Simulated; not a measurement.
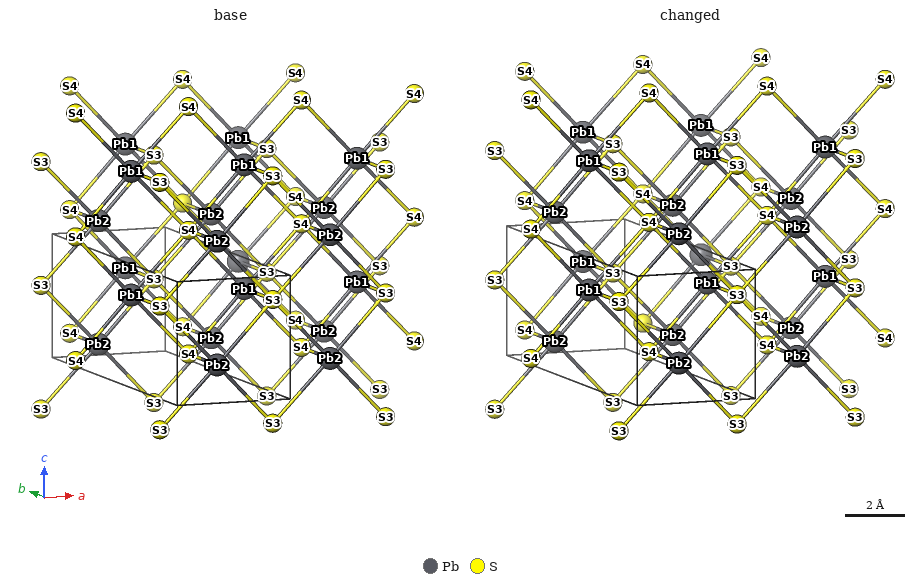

Left: a symmetric starting cell of PbS (made from another compound by putting S in place of Se). Right: the same structure after one change, at the same scale. Style: ball-and-stick. Shown: the conventional cell (2 times the calculation's cell), repeated 2 × 1 × 2 with one cell outlined, slightly off an axis. Lengths and directions refer to the drawn axes.

Computed with DFT PBE, scalar-relativistic, plane waves, PAW. Set-up: plane-wave cutoff 420 eV; k-point mesh 8 × 8 × 6; occupations gaussian; smearing width 0.02 eV; no spin polarisation.

Which change leads from the left to the right?

All lengths are scaled by +4.6 % (volume +14.3 %), the atoms keeping their fractional coordinates. No relaxation follows. The starting cell wasn't computed here and needn't be at equilibrium, so the pressure needn't be due to the change alone.

And its effect?

The pressure is −4.7 GPa (not all of it need come from the change, since the unchanged cell can be under pressure at this level too). The principal stresses (compression positive) are −4.5 GPa along b, −4.8 GPa along c, −5.0 GPa along a. The largest forces, 0.58 eV/Å, act on Pb1 and Pb2; on Pb1 it points along −b. Near-neighbour distances before and after: Pb–S 2.994 → 3.130 Å, Pb–S 2.721 → 2.845 Å. The space group stays Cmcm (No. 63).

Cost: the PBE single point behind this (4 atoms in its input) took 27 s of wall time on one thread (processor not recorded). Command: `dft run input.yaml --threads 1 --pin off --max-ram 1331MiB --backend cpu --events-out ev --progress --plain --runs-dir out`. The program was a development build.
